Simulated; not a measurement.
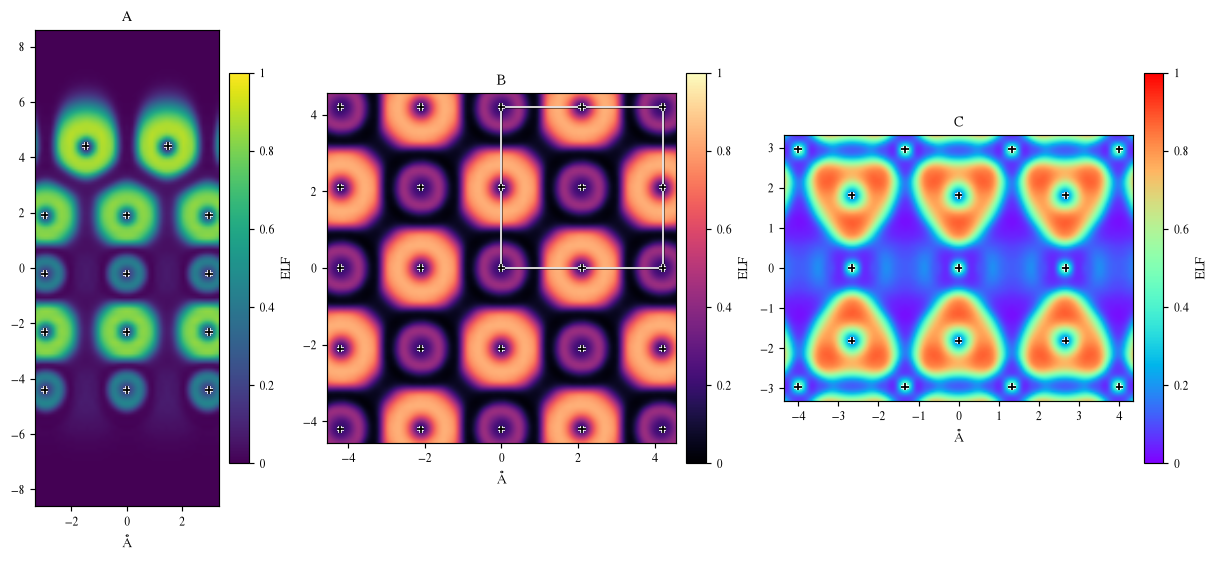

The ELF of 3 systems, each on a plane through atoms (crosses mark nuclei in the plane).

Level of theory: DFT r2SCAN, scalar-relativistic, plane waves, PAW.

System 1: Mg$_{4}$NO$_{4}$ (slab), the (010) plane of the calculation cell, a cut from vacuum to vacuum. Relaxed with some atoms held in place (force components of up to 0.4 eV/Å remain on those); spin-polarised.

```yaml
crystal:
  lattice:
    - [2.97283, 0.00000, 0.00000]
    - [0.00000, 2.97283, 0.00000]
    - [0.00000, 0.00000, 25.30633]
  atoms:
    - { symbol: Mg, position: [0.50000, 0.50000, 0.33588] }
    - { symbol: O, position: [0.00000, 0.00000, 0.33588] }
    - { symbol: Mg, position: [0.00000, 0.00000, 0.41895] }
    - { symbol: O, position: [0.50000, 0.50000, 0.41895] }
    - { symbol: Mg, position: [0.50000, 0.50000, 0.50205] }
    - { symbol: O, position: [0.00000, 0.00000, 0.50201] }
    - { symbol: Mg, position: [0.00000, 0.00000, 0.58506] }
    - { symbol: O, position: [0.50000, 0.50000, 0.58537] }
    - { symbol: N, position: [0.00000, 0.50000, 0.68429] }
```

System 2: MgO, the (010) plane of the conventional cell. Space group Fm-3m.

```xyz
8
Lattice="4.2042 0.0000 0.0000 0.0000 4.2042 0.0000 0.0000 0.0000 4.2042" Properties=species:S:1:pos:R:3 pbc="T T T"
Mg    0.0000    0.0000    0.0000
Mg    2.1021    2.1021    0.0000
Mg    2.1021    0.0000    2.1021
Mg    0.0000    2.1021    2.1021
O     2.1021    0.0000    0.0000
O     0.0000    2.1021    0.0000
O     0.0000    0.0000    2.1021
O     2.1021    2.1021    2.1021
```

System 3: SiO$_{2}$, the (110) plane of the conventional cell. Space group P4₂/mnm; a structure from a database of computed crystals, not necessarily the ambient phase.

```
CELL_PARAMETERS angstrom
4.18541 0.00000 0.00000
0.00000 4.18541 0.00000
0.00000 0.00000 2.66874
ATOMIC_POSITIONS crystal
Si 0.50000 0.50000 0.50000
Si 0.00000 0.00000 0.00000
O 0.69389 0.69389 0.00000
O 0.19389 0.80611 0.50000
O 0.30611 0.30611 0.00000
O 0.80611 0.19389 0.50000
```

Match each panel to its system.

Panel A is system 1, Mg$_{4}$NO$_{4}$: the plane holds Mg, O and N. Mg–O (2.10 Å): the ELF peaks at about 0.85 in the valence shell of O, 0.7 Å from its nucleus, and is about 0.35 at the midpoint: a largely ionic contact. Panel B is system 2, MgO: the plane holds Mg and O. Mg–O (2.10 Å): the ELF peaks at about 0.85 in the valence shell of O, 0.6 Å from its nucleus, and is about 0.35 at the midpoint (a closed-shell, largely ionic contact). Panel C is system 3, SiO$_{2}$: the plane holds Si and O. Si–O (1.76 Å): the ELF peaks at about 0.85 between the atoms.

Wall times: r2SCAN single point (6 atoms), 4.7 s on 2 threads of virtual AMD Turin (Zen 5); r2SCAN cell relaxation (2 atoms), 6.5 s on one thread of Intel Xeon 6975P-C (Granite Rapids); r2SCAN relaxation (9 atoms), 3.2 min on 2 threads of AMD EPYC 9R45 (Zen 5). Launch command of the longest: `dft run input.yaml --threads 2 --pin off --max-ram 5120MiB --backend cpu --events-out ev --progress --plain --runs-dir out`. Each time covers all that its run computed. The hosts were shared, so the times are rough. The program was a development build.
